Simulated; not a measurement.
The coordinates of a crystal:

```
CELL_PARAMETERS angstrom
5.67096 0.00000 -3.40266
-2.86774 -4.92985 -3.35949
-2.86774 4.92985 -3.35949
ATOMIC_POSITIONS crystal
C 0.47994 0.22997 0.72911
C 0.71168 0.96348 0.71174
C 0.96338 0.71183 0.71178
C 0.47900 0.47910 0.47903
C 0.22989 0.48002 0.72909
C 0.72911 0.23001 0.47999
C 0.97766 0.97776 0.47864
C 0.47992 0.72916 0.22989
C 0.22987 0.72916 0.47994
C 0.72910 0.48005 0.22994
C 0.98924 0.24691 0.24684
C 0.47859 0.97774 0.97766
C 0.24679 0.98926 0.24678
C 0.71172 0.71183 0.96342
C 0.97765 0.47867 0.97767
C 0.24679 0.24685 0.98920
C 0.63952 0.13943 0.63956
C 0.87969 0.87982 0.62707
C 0.13934 0.63966 0.63958
C 0.64689 0.39739 0.39731
C 0.39727 0.39736 0.64688
C 0.90114 0.15373 0.40336
C 0.15360 0.90118 0.40330
C 0.63955 0.63966 0.13937
C 0.39724 0.64692 0.39726
C 0.90113 0.40337 0.15364
C 0.13808 0.13822 0.13814
C 0.62698 0.87979 0.87972
C 0.40328 0.90118 0.15360
C 0.87970 0.62714 0.87975
C 0.15359 0.40335 0.90110
C 0.40332 0.15368 0.90111
O 0.00000 0.00000 0.00000
```

Q: Characterise the structure given above.

A: This is C32O. Counting shared atoms by their share gives 32 C, 1 O, or 33 atoms. Each O has one C at 1.40 Å. The contacts within bonding distance build C32O layers parallel to (111).

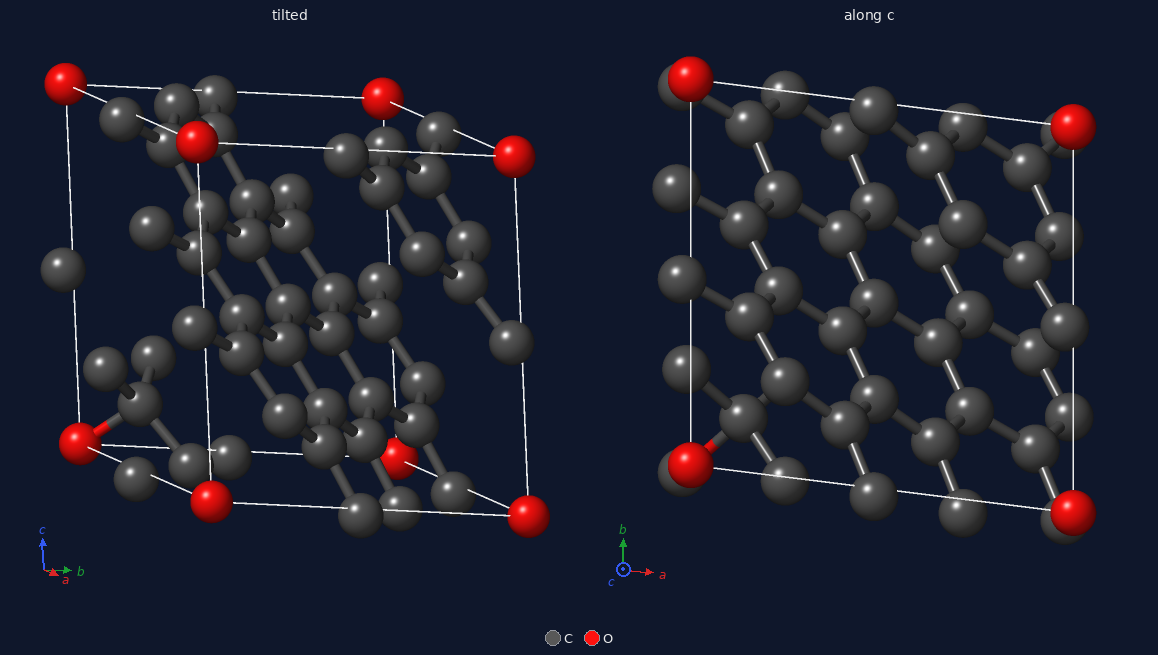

Crystal structure, ball-and-stick style, seen slightly off an axis and along the c axis. The frame is the simulation cell; atoms at its boundary are shown with their periodic copies. Colours: carbon dark grey, oxygen red.

The structure comes from a structure listed in the Materials Project, repeated into a supercell with a point defect put in. Later steps of the study changed the cell or its atoms. The atoms were relaxed in a fixed cell with the program, DFT PBE+D3(BJ), scalar-relativistic, plane waves, PAW.

A run of the PBE+D3(BJ) relaxation behind this (33 atoms in its input) took 14 s of wall time on 4 threads of AMD EPYC 9R45 (Zen 5), with a peak memory of 0.88 GiB. Command: `dft run input.yaml --threads 4 --pin off --max-ram 8192MiB --backend cpu --events-out ev --progress --plain --runs-dir out`. The host was shared, so the time is rough. The program was a development build.
